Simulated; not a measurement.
Structure data:

```
CELL_PARAMETERS angstrom
4.40317 0.00000 0.00000
0.00000 2.20159 -2.20159
0.00000 10.84740 10.84740
ATOMIC_POSITIONS crystal
Al 0.00000 0.00000 0.34778
Al 0.50000 0.50000 0.44926
Al 0.00000 0.00000 0.55074
Al 0.50000 0.50000 0.65222
Al 0.00000 0.00000 0.75370
Al 0.50000 0.50000 0.24630
N 0.75000 0.00000 0.44926
N 0.25000 0.50000 0.55074
N 0.75000 0.00000 0.65222
N 0.25000 0.50000 0.75370
N 0.75000 0.00000 0.24630
N 0.25000 0.50000 0.34778
```

### Summarise the structure in words.

Formula: AlN. The cell comprises 6 formula units: 6 Al, 6 N. Al takes three kinds of site: two a cell with four N in a tetrahedral arrangement at 1.91 Å; two a cell with four N in a tetrahedral arrangement at 1.91 Å; two a cell with three N in a trigonal pyramidal arrangement at 1.91 Å. N takes three kinds of site: two a cell with four Al in a tetrahedral arrangement at 1.91 Å; two a cell with four Al in a tetrahedral arrangement at 1.91 Å; two a cell with three Al in a trigonal pyramidal arrangement at 1.91 Å. The contacts within bonding distance build AlN layers parallel to (001).

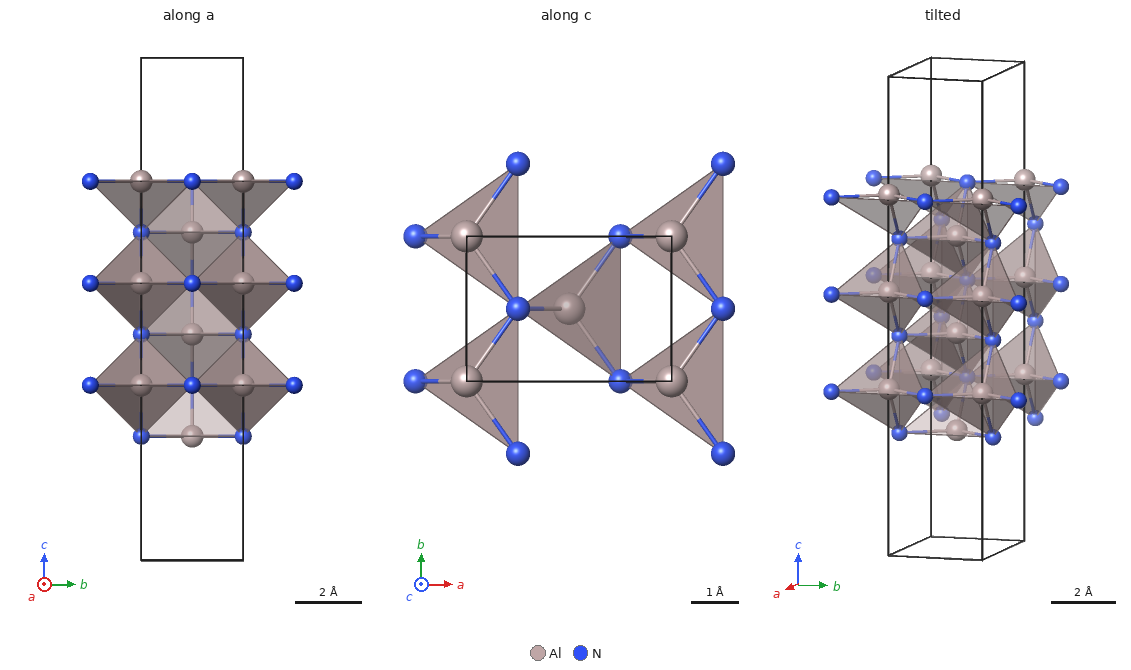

Drawn in the polyhedral manner and seen along the a axis, along the c axis and slightly off an axis. The wireframe shows the simulation cell. A few atoms beyond the faces are included. Colours: aluminium light grey, nitrogen blue.

Provenance: a structure listed in the Materials Project. The crystal was then opened or pressed together across a cut. The program was used for an electronic-structure calculation on it.

At this level of theory the run's own cell isn't at rest (forces up to 3.1 eV/Å), so its distances can differ from those at equilibrium, the more so the softer the solid.

Time and hardware: the PBE single point behind this (12 atoms in its input) took 7.6 s on 2 threads of Arm Neoverse V2, with a peak memory of 0.45 GiB. The command was `dft run input.yaml --threads 2 --pin off --max-ram 5120MiB --backend cpu --events-out ev --progress --plain --runs-dir out`. The host was shared with other jobs. The program was a development build.
